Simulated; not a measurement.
## Ga6HN6: geometry relaxation (part 4 of 4)

Ga6HN6 (slab, 26 atoms in the cell); DFT PBE+D3(BJ), scalar-relativistic, plane waves, PAW, no spin polarisation; cutoff 420 eV, 3×3×1 k-mesh, Gaussian smearing of 0.05 eV. The structure derives from an entry of the Crystallography Open Database. The input holds or restrains some coordinates. It belongs to a series of runs on one base structure; here: 1 H2 a cell, flat, over a hollow N-Ga-N site.

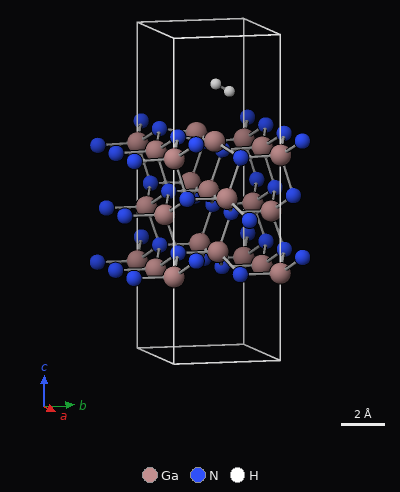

The geometry at step 9 of the log (ball-and-stick view of the cell of the calculation, with the vacuum cut short, seen slightly off an axis; bonded neighbours outside the cell are drawn too).

Results in brief

| quantity | value |
| --- | --- |
| outcome | converged under the restraints of the input |
| electrons treated | 218 |
| free energy | −50043.8450 eV |
| vacuum level above the Fermi level, top face | 4.52 eV |
| vacuum level above the Fermi level, bottom face | 4.69 eV |
| Fermi energy | 0.509 eV |
| gap on the k-point mesh | 0.76 eV |
| final volume | 814.47 Å³ |
| vacuum level above the Fermi level (upper face) | 4.52 eV |
| largest force (length of the vector) at the end, held atoms and coordinates included | 2.491 eV/Å |
| hardware | 4 threads of Intel Xeon @ 2.50GHz (Skylake/Cascade Lake), 192 GiB of memory available, shared host |
| wall time | 4.3 min (CPU time 16 min) |
| peak memory | 2.3 GiB |

Remarks

Warnings of the run: the exchange-correlation potential is rough where the density is thin.
